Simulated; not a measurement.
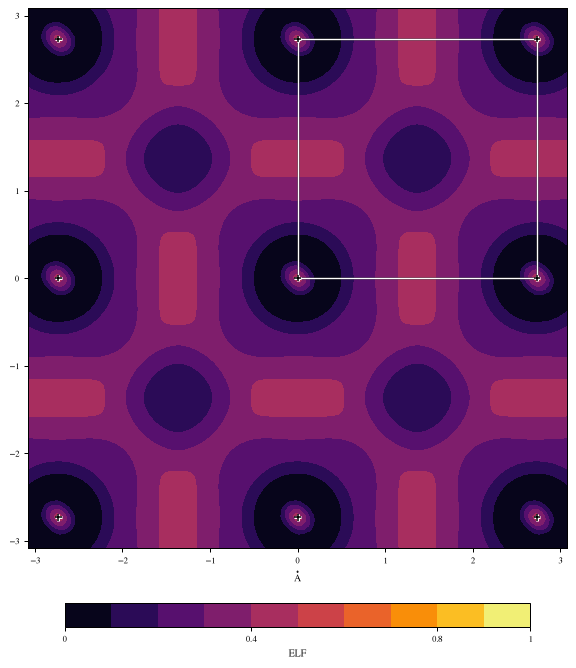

The electron localisation function on a plane through atoms (crosses mark nuclei in the plane).

Theory: Kohn-Sham DFT of a periodic cell, r2SCAN, built-in PAW.

Candidates:
A. Ga, a = 2.73 Å, b = 2.73 Å, c = 4.56 Å, α = 90.00°, β = 90.00°, γ = 90.00°. Space group I4/mmm; a structure from a database of computed crystals, not necessarily the ambient phase; computed pressure about 3 GPa in this cell.
B. SiO2, a = 4.91 Å, b = 4.91 Å, c = 5.43 Å, α = 90.00°, β = 90.00°, γ = 120.00°. Space group P3₁21; a structure from a database of computed crystals, not necessarily the ambient phase.

Question: Which candidate gave the map?

Answer: Candidate A: Ga on the (001) plane of the conventional cell, which holds Ga. Ga–Ga (2.73 Å): the ELF is about 0.50 at the midpoint.

Timing: of two timed runs behind this, the shorter took 3.9 s of wall time and the longer 29 s, on 2 to 4 threads of Arm Neoverse V1 or Arm Neoverse V2. The hosts were shared, so the times are rough. The program was a development build.
